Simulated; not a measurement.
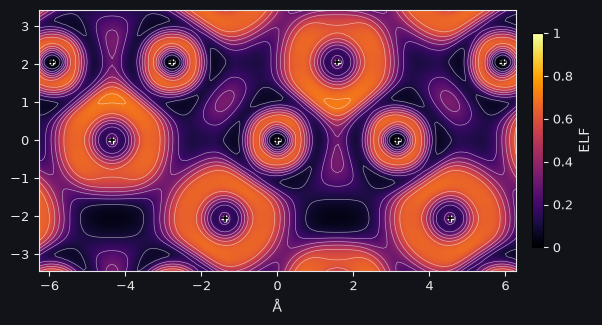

The ELF on a plane through atoms (crosses mark nuclei in the plane).

Computed with DFT LDA, scalar-relativistic, plane waves, PAW.

Candidates:
A. Ti₂Te₂P, a = 3.57 Å, b = 3.57 Å, c = 27.67 Å, α = 90.00°, β = 90.00°, γ = 120.00°. Space group R-3m; a cell that goes back to a database of computed crystals (as listed there, or changed since), not necessarily the ambient phase; computed without spin polarisation.
B. TlBi₂, a = 5.60 Å, b = 5.60 Å, c = 3.28 Å, α = 90.00°, β = 90.00°, γ = 120.00°. Space group P6/mmm; a cell that goes back to a database of computed crystals (as listed there, or changed since), not necessarily the ambient phase; computed without spin polarisation.
C. TiAs, a = 3.57 Å, b = 3.57 Å, c = 11.86 Å, α = 90.00°, β = 90.00°, γ = 120.00°. Space group P6₃/mmc; computed without spin polarisation.

> Which system is this?

Candidate C: TiAs on the (110) plane of the conventional cell, which holds Ti and As. Ti–As (2.48 Å): the ELF is about 0.40 at the midpoint. Ti–As (2.59 Å): the ELF is about 0.45 at the midpoint.

Wall times: LDA cell relaxation (5 atoms), 51 s on 2 threads; LDA single point (2 runs, 3 to 8 atoms), 53 to 97 s each on 1 to 2 threads. They ran on Arm Neoverse V1 or Arm Neoverse V2. This isn't a like-for-like benchmark. The hosts were shared, and the program was a development build.
